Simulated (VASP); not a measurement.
System: CO₂, space group I-42d, 6 atoms in the primitive cell. The cell is scaled at fixed shape and fractional positions. At 7.38 Å³/atom, a = 3.872 Å, c = 5.905 Å (tetragonal axes). Level of theory: LDA, VASP PAW LDA potentials, release 64 (O, C), no spin polarisation, no spin-orbit coupling, 8×8×8 k mesh, 520 eV cutoff; code VASP.

At 0.7 GPa the lowest conduction levels at the points plotted lie 7.49 eV (Γ), 8.41 eV (N), 8.89 eV (Z) and 9.23 eV (X) above the valence top at N.

How does each level move from −10.1 GPa to 14.1 GPa?

Answer. Γ rises by 0.25 eV, N rises by 0.63 eV, Z rises by 0.60 eV and X rises by 0.83 eV. Straight lines through the points have slopes of +10 at Γ, +26 at N, +24 at Z and +34 at X (meV per GPa). The lowest is the one at Γ, over the whole range, so among these points the gap stays indirect.

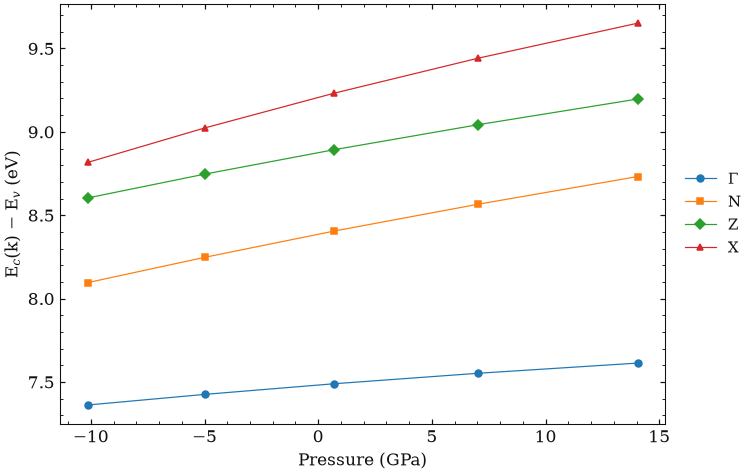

Lowest conduction level at each named k point, counted from the valence-band top at N. In reduced coordinates of the cell that was run, N is (0.5, 0, 0), Z is (0.5, 0.5, −0.5) and X is (0.5, −0.5, 0).

| pressure | Γ (eV) | N (eV) | Z (eV) | X (eV) | volume (Å³/atom) |
| --- | --- | --- | --- | --- | --- |
| −10.1 GPa | 7.36 | 8.10 | 8.60 | 8.82 | 7.67 |
| −5.0 GPa | 7.43 | 8.25 | 8.75 | 9.02 | 7.52 |
| 0.7 GPa | 7.49 | 8.41 | 8.89 | 9.23 | 7.38 |
| 7.0 GPa | 7.55 | 8.57 | 9.04 | 9.44 | 7.23 |
| 14.1 GPa | 7.61 | 8.73 | 9.20 | 9.65 | 7.08 |

LDA, GGA and most meta-GGA functionals understate gaps. The cell comes from a database of computed structures, and whether it is the stable form of this composition wasn't checked.

Run times: 5 timed runs behind this (LDA equation of state; inputs of 6 atoms) needed 47 to 58 s of wall time each (median 54 s), on 2 MPI ranks of AMD EPYC 7R13 (Zen 3). Launch command: `mpirun -np 2 vasp_std > vasp.out`. The hosts were shared with other jobs.
